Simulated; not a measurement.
# AlP (P6_3mc): reference runs, part 2 of 2

Earlier steps stand in the parts before.

## Step 7: Single point, PBE, 20.49 Å³/atom

File input.yaml:

```yaml
crystal:
  lattice:
    - [3.8634827889, 0.0, 0.0]
    - [-1.9317413945, 3.3458742423, 0.0]
    - [0.0, 0.0, 6.34144315]
  atoms:
    - { symbol: P, position: [0.6666666667, 0.3333333333, 0.874931] }
    - { symbol: P, position: [0.3333333333, 0.6666666667, 0.374931] }
    - { symbol: Al, position: [0.6666666667, 0.3333333333, 0.500069] }
    - { symbol: Al, position: [0.3333333333, 0.6666666667, 6.9e-05] }
hamiltonian:
  xc: pbe
  pseudopotentials: { kind: paw }
kpoints:
  mp_grid: { grid: [8, 8, 4] }
scf:
  occupations: { method: fermi_dirac, width: 0.05 }
output:
  forces: true
  stress: true
  eigenvalues: true
```

Potentials or basis: built-in PAW.

Command:

```bash
dft run input.yaml --threads 2 --pin off --max-ram 5120MiB --backend cpu --events-out ev --progress --plain --runs-dir out
```

The log of the run:

```text
Warning: RAYON_NUM_THREADS=2 ignored (pool sized by the plan → 2); use --threads N
Engine: dft, x86_64-unknown-linux-gnu
Pseudopotentials: kind: paw
Pseudopotential: P, paw, valence charge 5, recommended cutoff 420 eV (normal), P.paw
Pseudopotential: Al, paw, valence charge 3, recommended cutoff 420 eV (normal), Al.paw
Functional definition: PBE
  parameter kappa = 0.804
  parameter beta = 0.06672455060314922
  exchange = pbe_x(kappa = kappa, mu = beta*pi^2/3)
  correlation = pbe_c(beta = beta)
Crystal: 4 atoms, lattice volume = 81.974 Å³
Basis set: ecut = 420 eV, 1617 PW (Γ), exchange–correlation on 54×54×90 points (8 copies of the dense FFT grid, shifted against one another)
Bands: 12, of which v1, the nominal top of the filled ones, is band 8 counted from 1 (7 counted from 0)
Symmetry: 12 space group operations
Space group: P63mc (ITA 186), of the structure as read, at distance tolerance 4.3e-5 Å
k-points: 30 of 256 (time reversal used)
Non-local potential: P, projectors of the file, l = 0: 2, l = 1: 2, l = 2: 2
Non-local potential: Al, projectors of the file, l = 0: 2, l = 1: 2, l = 2: 1
PAW form: soft (Blöchl's): semilocal exchange-correlation on the pseudo side does not see the compensation charge
PAW one-centre angular grid: P, 110 points (default); XC on 64 Gauss nodes
PAW one-centre angular grid: Al, 110 points (default); XC on 64 Gauss nodes
Initial density: superposition of atomic densities (neutral atoms: chi_scale 0, normalization atom), corrected by the library's trained network
Initial wavefunctions: pseudopotential atomic-orbital guess
Functional: x = pbe(κ = 0.804, μ = 0.2195149727645171), c = pbe(β = 0.06672455060314922)
SCF iter   1: F=—  HF=-2588.864546 eV  |F-HF|=—  |Δ(HF+E_count)|=         —  Δρ=1.15e-3  dr2=1.70e-3  ethr=1.77e-3  ⟨swp⟩=7.2  Hψ=2905  notcnv=0
preconditioner: auto → none  [insulator: Δε(μ)=1.931 eV  Ē_g=8.454 eV  σ=0.050 eV  W_gap=1.00  n_scr=10 (ndim 8)  ℏωp=16.4 eV  f_vac=0.000  D(μ)=0.00/eV (n_scr^D=0)  ε∞_Penn≈4.8]
SCF iter   2: F=—  HF=-2588.864145 eV  |F-HF|=—  |Δ(HF+E_count)|=   4.01e-4  Δρ=3.60e-4  dr2=6.49e-5  ethr=1.06e-5  ⟨swp⟩=2.8  Hψ=904  notcnv=0
SCF iter   3: F=—  HF=-2588.864187 eV  |F-HF|=—  |Δ(HF+E_count)|=   4.21e-5  Δρ=1.67e-4  dr2=1.41e-5  ethr=4.06e-7  ⟨swp⟩=2.6  Hψ=601  notcnv=0
iter 4 did not close the SCF: its close was put off for the readings that it lacked (scf_convergence_deferred on its scf_iter line)
SCF iter   4: F=-2588.864220 eV  HF=-2588.864220 eV  |F-HF|=1.15e-7  |Δ(HF+E_count)|=   3.22e-5  Δρ=1.26e-5  dr2=9.91e-8  ethr=8.83e-8  ⟨swp⟩=2.0  Hψ=581  notcnv=0
iter 5 did not close the SCF: its close was put off for the readings that it lacked (scf_convergence_deferred on its scf_iter line)
SCF iter   5: F=-2588.864220 eV  HF=-2588.864220 eV  |F-HF|=1.03e-8  |Δ(HF+E_count)|=   1.38e-7  Δρ=3.46e-6  dr2=6.41e-9  ethr=6.19e-10  ⟨swp⟩=2.1  Hψ=618  notcnv=0
SCF iter   6: F=-2588.864220 eV  HF=-2588.864220 eV  |F-HF|=1.86e-10  |Δ(HF+E_count)|=   1.20e-8  Δρ=3.70e-7  dr2=7.58e-11  ethr=4.01e-11  ⟨swp⟩=3.8  Hψ=1841  notcnv=0
SCF 1 converged in 6 iterations: F = -2588.864220 eV  dr2 = 7.58e-11
SCF converged after 6 iterations
Free energy (F): -2588.864220 eV
Harris-Foulkes:  -2588.864220 eV  (|F-HF|=1.86e-10)
Internal energy: -2588.864220 eV  (E = F + TS)
E sigma→0 (E₀):  -2588.864220 eV
Fermi energy:    6.045177 eV
--- Per-component energies (eV) ---
  E_band       = 8.849115
  E_kinetic    = 187.473461
  E_local      = -166.691625  (includes V_loc(G=0)·N_el)
  E_nonlocal   = 89.183224
  E_hartree    = 50.836393
  E_xc         = -203.047614
  E_vxc        = -180.083453  (∫ρ·V_xc dr)
  E_paw        = -2073.796669  (= ΣΔE_a)
  E_vpaw       = -22.705281  (= ΣTr[D̂ρ^β])
  E_aug_tail   = 0.000002  (compensation charges beyond the density's cutoff)
  E_ewald      = -472.821392
  E_smearing   = -0.000000  (= −TS)
  E_closure    = 0.000000  (closes the sum)
  Σ components = -2588.864220   (vs F -2588.864220, Δ=0.00e0)
--- Forces (eV/Å), atoms counted from 1 ---
  atom   1  P      0.00000000     0.00000000    -0.00104155
  atom   2  P      0.00000000    -0.00000000    -0.00104155
  atom   3  Al    -0.00000000    -0.00000000     0.00103741
  atom   4  Al     0.00000000     0.00000000     0.00103741
  max |Σ_I F_I| component: 8.29e-6 eV/Å
--- Stress (GPa, compression-positive) ---
        1.621609      -0.000000       0.000000
       -0.000000       1.621609       0.000000
        0.000000      -0.000000       1.629746
  P = ⅓ Tr σ = 1.6243 GPa (16.243 kbar)
--- Band table (eV; the first three rows and the last of 30) ---
  k-point 0: bands = ["-6.4948", "-4.8309", "-0.5280", "4.1514", "4.1514", "4.9641", "5.0770", "5.0770", "7.4890", "8.3459", "9.3197", "9.3197"]
  k-point 1: bands = ["-6.3235", "-5.1958", "0.1754", "3.7382", "4.2660", "4.2660", "4.9156", "4.9156", "7.7046", "8.9953", "9.4275", "9.4275"]
  k-point 2: bands = ["-5.8418", "-5.8418", "1.8010", "1.8010", "4.5680", "4.5680", "4.5680", "4.5680", "8.3096", "8.3096", "9.8303", "9.8303"]
  k-point 29: bands = ["-4.3480", "-4.3480", "-0.1906", "-0.1906", "1.8360", "1.8360", "3.8112", "3.8112", "8.1289", "8.1289", "9.8984", "9.8984"]
```

It took 1.9 s on 2 threads of Intel Xeon at 2.70GHz, shared host; peak memory 0.38 GiB.

Results:

* Free energy: -2588.8642 eV
* Pressure: 1.6 GPa
* Band gap on the k mesh: 1.95 eV, indirect (least direct gap 2.41 eV)

## Step 8: Single point, PBE, 20.90 Å³/atom (volume scaled by 1.02)

input.yaml, as its differences from that of step 7:

```diff
@@ -2,5 +2,5 @@
   lattice:
-    - [3.8634827889, 0.0, 0.0]
-    - [-1.9317413945, 3.3458742423, 0.0]
-    - [0.0, 0.0, 6.34144315]
+    - [3.8890695133, 0.0, 0.0]
+    - [-1.9445347567, 3.3680329956, 0.0]
+    - [0.0, 0.0, 6.3834406862]
   atoms:
```

Command:

```bash
dft run input.yaml --threads 2 --pin off --max-ram 5120MiB --backend cpu --events-out ev --progress --plain --runs-dir out
```

It took 2 s on 2 threads of Intel Xeon at 2.70GHz, shared host; peak memory 0.38 GiB.

The run converged. Its results:

* Free energy: -2588.8720 eV
* Pressure: -0.1 GPa
* Band gap on the k mesh: 1.96 eV, indirect (least direct gap 2.35 eV)

## Step 9: Single point, PBE, 21.31 Å³/atom (volume scaled by 1.04)

input.yaml, as its differences from that of step 8:

```diff
@@ -2,5 +2,5 @@
   lattice:
-    - [3.8890695133, 0.0, 0.0]
-    - [-1.9445347567, 3.3680329956, 0.0]
-    - [0.0, 0.0, 6.3834406862]
+    - [3.9143239191, 0.0, 0.0]
+    - [-1.9571619596, 3.3899039526, 0.0]
+    - [0.0, 0.0, 6.4248927612]
   atoms:
```

Potentials or basis: built-in PAW.

Command:

```bash
dft run input.yaml --threads 2 --pin off --max-ram 5120MiB --backend cpu --events-out ev --progress --plain --runs-dir out
```

Wall time 2.2 s (2 threads of Intel Xeon at 2.70GHz, shared host); peak memory 0.38 GiB.

Results (log left out):

* Free energy: -2588.8633 eV
* Pressure: -1.6 GPa
* Largest force: 0.006 eV/Å
* Band gap on the k mesh: 1.98 eV, indirect (least direct gap 2.29 eV)

## Step 10: Single point, PBE, 21.72 Å³/atom (volume scaled by 1.06)

input.yaml, as its differences from that of step 9:

```diff
@@ -2,5 +2,5 @@
   lattice:
-    - [3.9143239191, 0.0, 0.0]
-    - [-1.9571619596, 3.3899039526, 0.0]
-    - [0.0, 0.0, 6.4248927612]
+    - [3.9392565908, 0.0, 0.0]
+    - [-1.9696282954, 3.4114962797, 0.0]
+    - [0.0, 0.0, 6.4658167484]
   atoms:
@@ -21 +21,5 @@
   eigenvalues: true
+  write_density: true
+  write_potential: true
+  elf: true
+  volumetric_format: npy
```

Command:

```bash
dft run input.yaml --threads 2 --pin off --max-ram 5120MiB --backend cpu --events-out ev --progress --plain --runs-dir out
```

It took 3.6 s on 2 threads of Intel Xeon at 2.70GHz, shared host; peak memory 0.39 GiB.

Results (log left out):

* Free energy: -2588.8396 eV
* Pressure: -3.0 GPa
* Largest force: 0.009 eV/Å
* Band gap on the k mesh: 1.99 eV, indirect (least direct gap 2.23 eV)

## Step 11: Equation of state, PBE

No new run: the results of the series are fitted here.

What came out:

```
Equilibrium volume                        : 20.88 Å³/atom
Bulk modulus at fixed shape and positions : 83 GPa
Pressure derivative of the bulk modulus   : 4.1
```

Energy against volume, from the lowest point:
```csv
volume (Å³/atom),energy (meV/atom)
19.264,37.23
19.674,20.05
20.084,8.46
20.494,1.94
20.903,0.00
21.313,2.18
21.723,8.10
```

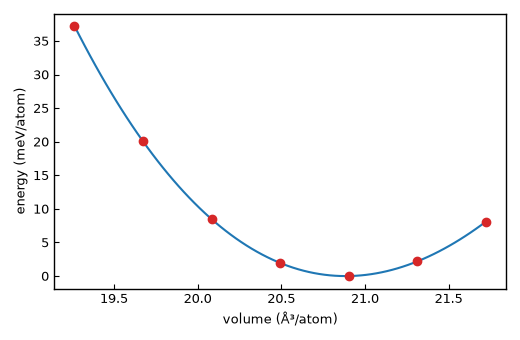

Energy against volume with the fitted curve.

Caveat: the cell was scaled at fixed shape and fractional positions, which overstates the stiffness of a crystal with free parameters, most of all of layers and chains.

## Step 12: Overview

```tsv
task	cell	gap on the mesh (eV)	pressure (GPa)
single point	as given	1.95	1.6
single point	atoms moved at random, drawn with an rms of 0.05 Å	1.81	1.7
equation of state	as given	-	-
```

Alike in all rows: level PBE; potentials or basis built-in PAW; no spin polarisation; k mesh 8 × 8 × 4; cutoff (eV) 420; smearing fermi-dirac 0.05 eV.

Caveats: the cell was scaled at fixed shape and fractional positions, which overstates the stiffness of a crystal with free parameters, most of all of layers and chains (some runs).

Absolute energies hang on the potentials; compare differences alone.
